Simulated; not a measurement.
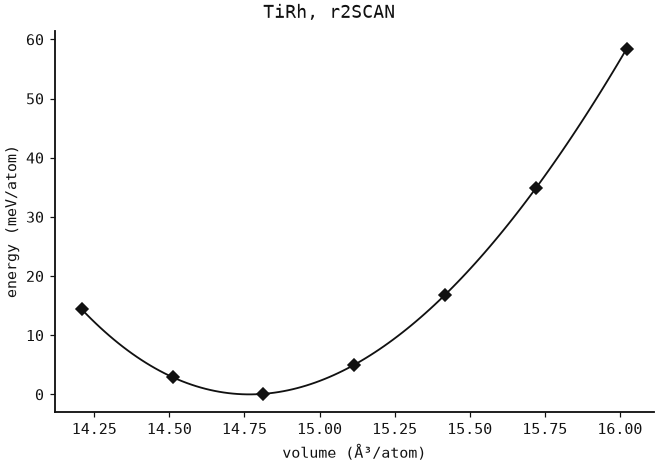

The picture above shows the energy against volume for TiRh, space group Pm-3m (No. 221).

Structure:
```
Rh Ti
1.0
     3.11520    0.00000    0.00000
     0.00000    3.11520    0.00000
     0.00000    0.00000    3.11520
Rh Ti
1 1
Direct
  0.00000 0.00000 0.00000
  0.50000 0.50000 0.50000
```

Computed with an electronic-structure code: plane-wave DFT, no spin polarisation; energies at scaled volumes of the given cell, shape and fractions fixed, counted from the fit's minimum, third-order Birch-Murnaghan fit. Level: r2SCAN.

| setting | value |
| --- | --- |
| k mesh | 9×9×9 |
| occupations | Fermi–Dirac |
| smearing width | 0.05 eV |
| potentials | built-in PAW |
| wave cutoff | 500 eV |
| density cutoff | 2000 eV |

This calculation gives: equilibrium volume 14.77 Å³/atom and bulk modulus 203 GPa.

Now the level changes from r2SCAN to PBEsol. The second calculation uses wave cutoff 420.0 eV. Predict the effect.

The equilibrium volume falls from 14.77 to 14.49 Å³/atom (−1.9 %) and the bulk modulus rises from 203 to 208 GPa (+2.5 %).

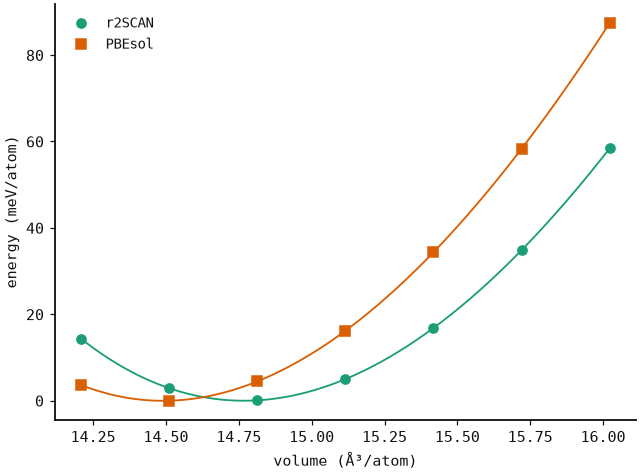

The two results together.

V0 and the bulk modulus come from third-order Birch–Murnaghan fits.

Wall times with 2 atoms in the input: PBEsol single point (7 runs), 1.9 to 3 s each; r2SCAN single point (7 runs), 4.6 to 6 s each; PBEsol equation of state, 16 s; r2SCAN equation of state, 36 s. They ran on 2 threads of Intel Xeon at 2.5 GHz (Skylake/Cascade Lake). This isn't a like-for-like benchmark. The hosts were shared, so the times are rough. The program was a development build.
